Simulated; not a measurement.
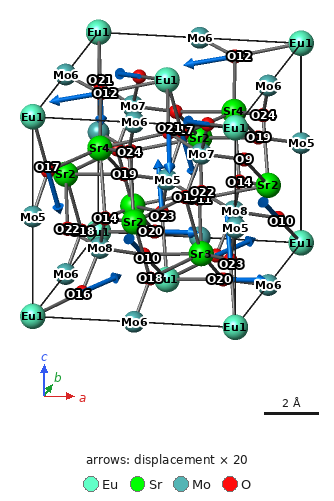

A relaxation of a defect cell of composition Sr₃EuMo₄O₁₆. The starting structure is drawn; blue arrows show the displacements, 20 times their true length.

The picture is a ball-and-stick view of the conventional cell (2 times the calculation's cell), seen slightly off an axis. Lengths and directions refer to the drawn axes.

Level of theory: DFT PBE+U, scalar-relativistic, plane waves, PAW. Set-up: plane-wave cutoff 420 eV; k-point mesh 2 × 2 × 2; occupations gaussian; smearing width 0.02 eV; mesh shifted by (0.5, 0.5, 0.5); U Eu 6.0 eV; collinear spin; atoms relaxed in a fixed cell; force threshold 0.03 eV/Å; at most 40 steps.

Q: Which element moves most?

A: Oxygen: up to 0.10 Å, against 0.00 Å for molybdenum.

Q: What happened in the run?

A: The largest moves, 0.10 Å, are those of O atoms. Mo and Sr and Eu stay in place. The cell doesn't change. Near-neighbour distances that change, for instance: Eu–O 2.545 → 2.647 Å, Eu–O 2.514 → 2.615 Å, Mo–O 1.858 → 1.785 Å, Mo–O 1.837 → 1.785 Å. Bond angles that change, for instance: O–Mo–O 118.2° → 113.3°, Sr–O–Mo 131.3° → 135.8°, Sr–O–Mo 115.9° → 119.9°. The energy falls by 0.779 eV per cell of the calculation in 4 geometry steps. Largest force component: 2.1 eV/Å at the start, 0.011 eV/Å at the end.

Limits of the set-up: the periodic images lie only 7.2 Å apart, so the values are limited by the cell's size.

Time and hardware: a run of the PBE+U relaxation behind this (24 atoms in its input) took 28 s on 8 threads of Intel Xeon at 2.6 GHz (Ice Lake), with a peak memory of 2 GiB. The command was `dft run input.yaml --threads 8 --pin off --max-ram 14336MiB --backend cpu --events-out ev --progress --plain --runs-dir out`. The host was shared with other jobs. The program was a development build.
